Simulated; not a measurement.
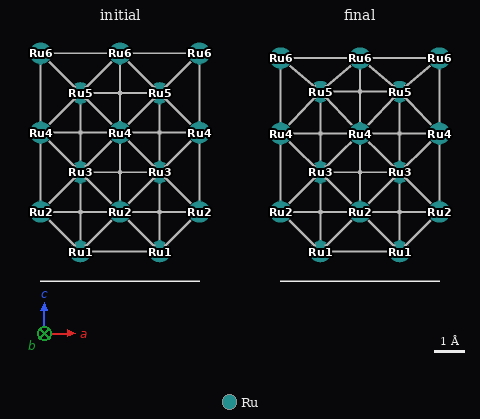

The structure of a slab of composition Ru (cut from the Fm-3m phase) before (left) and after (right) a constrained relaxation, at one scale.

A ball-and-stick model of the 2 × 2 repeat of the cell, outlined in the plane, without the vacuum, seen along the b axis.

Case: clean slab, lower half held. The slab is the (1 1 0) face of Ru. 3 atoms are held fixed.

Level of theory: DFT PBEsol, scalar-relativistic, plane waves, PAW.

Input
```yaml
crystal:
  lattice:
    - [2.6649775258, 0.0, 0.0]
    - [0.0, 3.7688473604, 0.0]
    - [0.0, 0.0, 23.6624438145]
  atoms:
    - { symbol: Ru, position: [0.5, 0.5, 0.3592190252] }
    - { symbol: Ru, position: [0.0, 0.0, 0.4155314151] }
    - { symbol: Ru, position: [0.5, 0.5, 0.471843805] }
    - { symbol: Ru, position: [0.0, 0.0, 0.528156195] }
    - { symbol: Ru, position: [0.5, 0.5, 0.5844685849] }
    - { symbol: Ru, position: [0.0, 0.0, 0.6407809748] }
basis:
  ecutwfc: 420
kpoints:
  mp_grid: { grid: [11, 8, 1] }
hamiltonian:
  xc: pbesol
scf:
  occupations: { method: gaussian, width: 0.1 }
output:
  forces: true
  eigenvalues: true
relax:
  adjacent_minimum: "off"
  f_tol: 0.03
  max_steps: 70
  constraints: [{ sites: [0, 1, 2] }]
efield:
  axis: 3
  dipole_correction: true
```

Summarise the run.

Answer. Ru6 moves most: 0.16 Å along the normal (−c). The cell stays as it was. Among the contacts that change: Ru4–Ru6 2.665 → 2.536 Å, Ru5–Ru6 2.665 → 2.568 Å, Ru3–Ru5 2.665 → 2.711 Å, Ru4–Ru5 2.665 → 2.705 Å. The energy falls by 0.153 eV per cell of the calculation in 4 accepted moves (5 points after the start). Largest force component left free by the constraints: 1.6 eV/Å at the start, 0.021 eV/Å at the end. 1 step only repeated the SCF at the same geometry.

Timing: a run of the PBEsol relaxation behind this (6 atoms in its input) needed 3.6 min on one thread (processor not recorded). The program was a development build.
